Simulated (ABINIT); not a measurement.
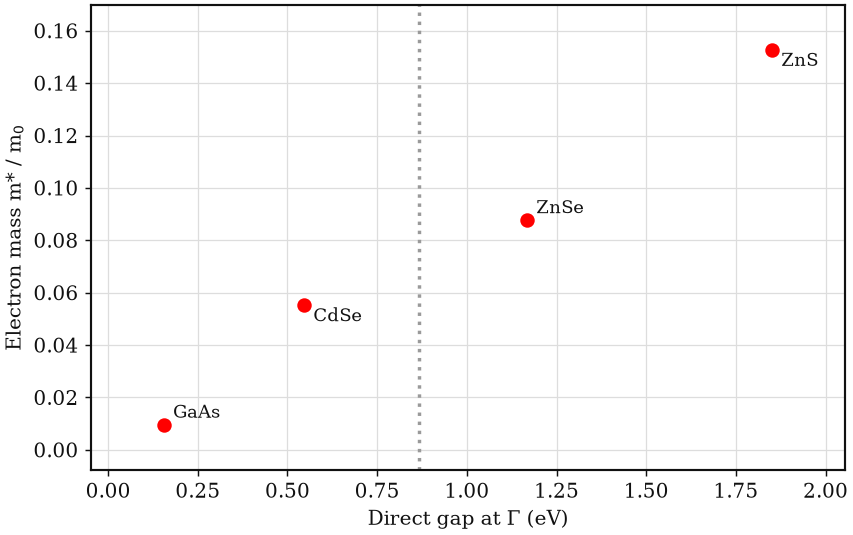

Electron mass at the conduction-band bottom at Γ (harmonic mean of the principal masses, from density-functional perturbation theory in ABINIT) against the direct gap on the same cell, functional and potentials, for zincblende compounds. No spin polarisation, no spin-orbit coupling; potentials: PseudoDojo NC SR LDA v0.4.1 standard, PseudoDojo NC SR PBE v0.4 stringent, PseudoDojo NC SR PBE v0.4.1 standard, PseudoDojo NC SR PBE v0.5 stringent and PseudoDojo NC SR PBEsol v0.4.1 standard.

| compound | functional | a (Å) | gap at Γ (eV) | m*/m0 |
| --- | --- | --- | --- | --- |
| GaAs | PBE | 5.747 | 0.156 | 0.0095 |
| CdSe | PBE | 6.141 | 0.547 | 0.055 |
| ZnSe | PBEsol | 5.668 | 1.168 | 0.088 |
| ZnS | LDA | 5.404 | 1.851 | 0.153 |

### CdTe (PBE, a = 6.410 Å) has a gap of 0.867 eV (dotted line). Estimate its electron mass.

The two-band k·p rule m0/m* = 1 + Ep/Eg turns each pair into an energy Ep: GaAs 16.2, CdSe 9.3, ZnSe 12.2 and ZnS 10.3 eV, with a median of 11.2 eV. Ep varies from compound to compound, so the gap fixes the mass only roughly. With the median, m*/m0 = 1/(1 + 11.2/0.867) = 0.072. The run gives 0.069 (Ep = 11.7 eV), so the estimate is 4 % high.

This Ep is only what the two-band rule gives at this level of theory; tabulated Kane energies are larger. An understated gap makes such a mass too light. Spin-orbit coupling is left out, which matters for Te, Se and As. The usual form of CdSe is wurtzite, though both occur.

Run times: 10 timed runs behind this (inputs of 2 atoms) needed 21 s to 7.5 min of wall time each (median 84 s), on 1 to 4 threads or MPI ranks of various AMD EPYC, Arm Neoverse and Intel Xeon processors. Of these: PBEsol single point, 21 s on 4 MPI ranks; LDA single point, 27 s on one thread; PBE single point (3 runs), 35 s to 2.2 min each on 1 to 4 threads or MPI ranks. Each time covers all that its run computed. The hosts were shared with other jobs, which can slow a run.
